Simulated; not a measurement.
Start from this file.

```cif
data_structure
_symmetry_space_group_name_H-M 'P 1'
_symmetry_Int_Tables_number 1
_cell_length_a 5.4692
_cell_length_b 5.4692
_cell_length_c 5.4692
_cell_angle_alpha 90.000
_cell_angle_beta 90.000
_cell_angle_gamma 90.000
_cell_volume 163.60
loop_
_atom_site_label
_atom_site_type_symbol
_atom_site_fract_x
_atom_site_fract_y
_atom_site_fract_z
_atom_site_occupancy
Ga1 Ga 0.00000 0.00000 0.00000 1
P1 P 0.25000 0.25000 0.25000 1
Ga2 Ga 0.00000 0.50000 0.50000 1
P2 P 0.25000 0.75000 0.75000 1
Ga3 Ga 0.50000 0.00000 0.50000 1
P3 P 0.75000 0.25000 0.75000 1
Ga4 Ga 0.50000 0.50000 0.00000 1
P4 P 0.75000 0.75000 0.25000 1
```

> Say what kind of structure these coordinates give.

It has the composition GaP. It belongs to space group F-43m (No. 216) and has a face-centred cubic lattice. The prototype is zinc blende (sphalerite type). Cell content 4 Ga, 4 P; Z = 4. The coordination shell of Ga holds four P in a tetrahedral arrangement at 2.37 Å. The coordination shell of P holds four Ga in a tetrahedral arrangement at 2.37 Å. The bonds build a three-dimensional framework.

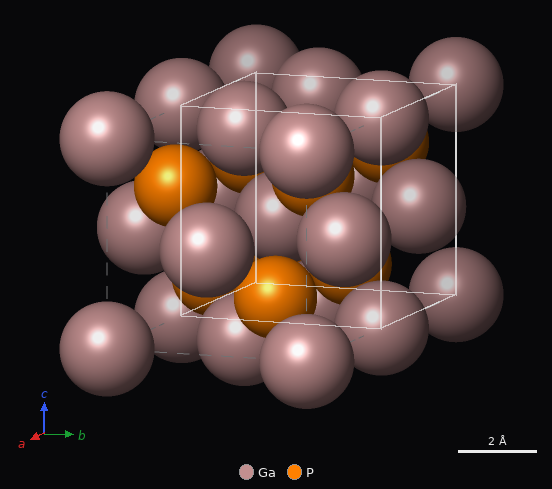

A space-filling rendering, viewed slightly off an axis. A 2×1×1 array of cells is drawn; the conventional unit cell has the solid edges.

The structure was taken from a structure based on an entry of the Crystallography Open Database. The cell was then strained or its atoms displaced on purpose. A calculation with the program used it as input.

A run of the PBE single point behind this (2 atoms in its input) took 0.58 s on 4 threads of Intel Xeon Platinum 8488C (Sapphire Rapids), with a peak memory of 0.4 GiB. The command was `dft run input.yaml --threads 4 --pin off --max-ram 7168MiB --backend cpu --events-out ev --progress --plain --runs-dir out`. The host was shared, and the program was a development build.
